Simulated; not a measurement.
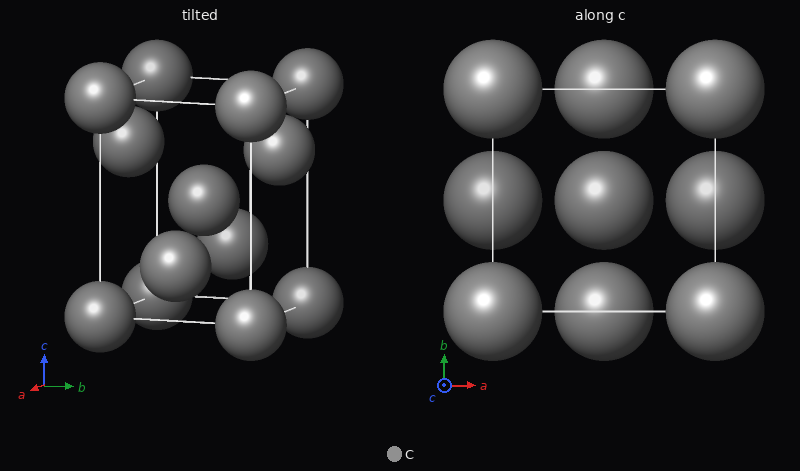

Spheres-only model, viewed slightly off an axis and along the c axis. The outline marks the conventional unit cell.

How many atoms make up the cell?

Answer. 4 (carbon), counting shared atoms by their share.

Lattice type?

Answer. Body-centred tetragonal.

What is the Hermann-Mauguin symbol of the space group?

Answer. I4_1/amd (No. 141), with C on 4a.

The structure was taken from a structure as deposited in the Crystallography Open Database. The cell was then strained or its atoms displaced on purpose. It went into a calculation with the program.

At this level of theory the cell isn't at rest (stretched, at -35 GPa), so its distances can differ from those at equilibrium, the more so the softer the solid.

Time and hardware: the run behind this (2 atoms in its input) took 5.4 s on one thread of Arm Neoverse V2, with a peak memory of 0.34 GiB. The host was shared, so the time is rough. The program was a development build.
